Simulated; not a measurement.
Input of the run:

```
crystal:
  lattice:
    - [2.9399979704, 0.0, 0.0]
    - [-1.4699989852, 2.5461129295, 0.0]
    - [0.0, 0.0, 2.79]
  atoms:
    - { symbol: Nb, position: [0.0, 0.0, 0.5] }
    - { symbol: "N", position: [0.6666666667, 0.3333333333, 0.0] }
kpoints:
  mp_grid: { grid: [16, 16, 15] }
  band_path:
    path:
      - [0.0, 0.0, 0.0]
      - [0.5, 0.0, 0.0]
      - [0.3333333333, 0.3333333333, 0.0]
      - [0.0, 0.0, 0.0]
      - [0.0, 0.0, 0.5]
      - [0.5, 0.0, 0.5]
      - [0.3333333333, 0.3333333333, 0.5]
      - [0.0, 0.0, 0.5]
      - [0.5, 0.0, 0.5]
    npoints: 8
scf:
  occupations: { method: fermi_dirac, width: 0.05 }
hamiltonian:
  xc: pbe
  pseudopotentials: { kind: all_electron, datasets: crystal }
output:
  forces: true
  stress: true
  eigenvalues: true
  efg: { contact_densities: true }
```

What will the band structure look like? The path is Γ–M–K–Γ–A–L–H–A–L.

A metal: 2 bands cross the Fermi level along this path. The last band that the electron count would fill rises to 0.24 eV above the Fermi level at L, leaving holes there, and the next band dips to 0.33 eV below it at A, holding electrons: an overlap of 0.57 eV. At Γ the nearest levels lie 2.32 eV below and 3.37 eV above the Fermi level.

The cell is at 17 GPa in this functional.

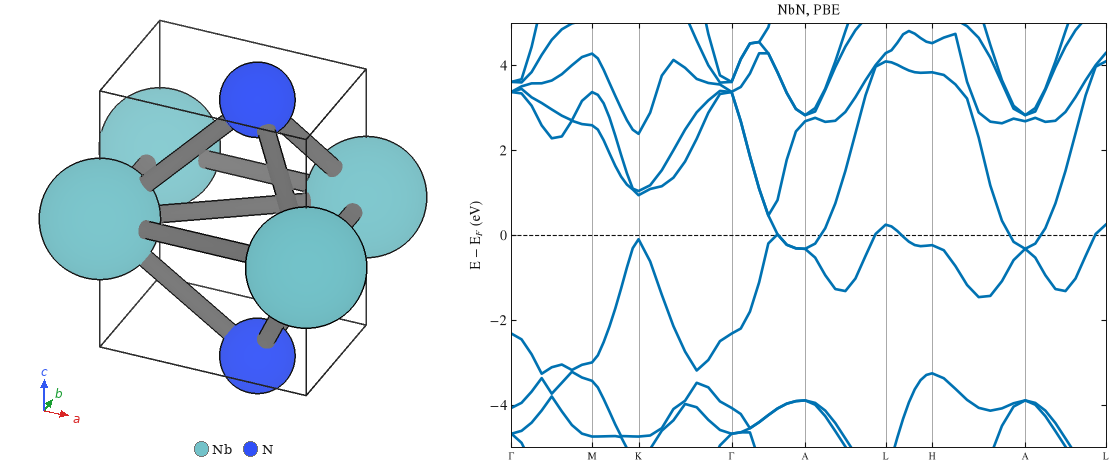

Band structure, beside the structure. Energies are counted from the Fermi level. The path runs straight from each named point to the next.

(Drawn from a calculation with the program.)

Run time: the run behind this (2 atoms in its input) took 55 s (wall time) on one thread (processor not recorded). The program was a development build.
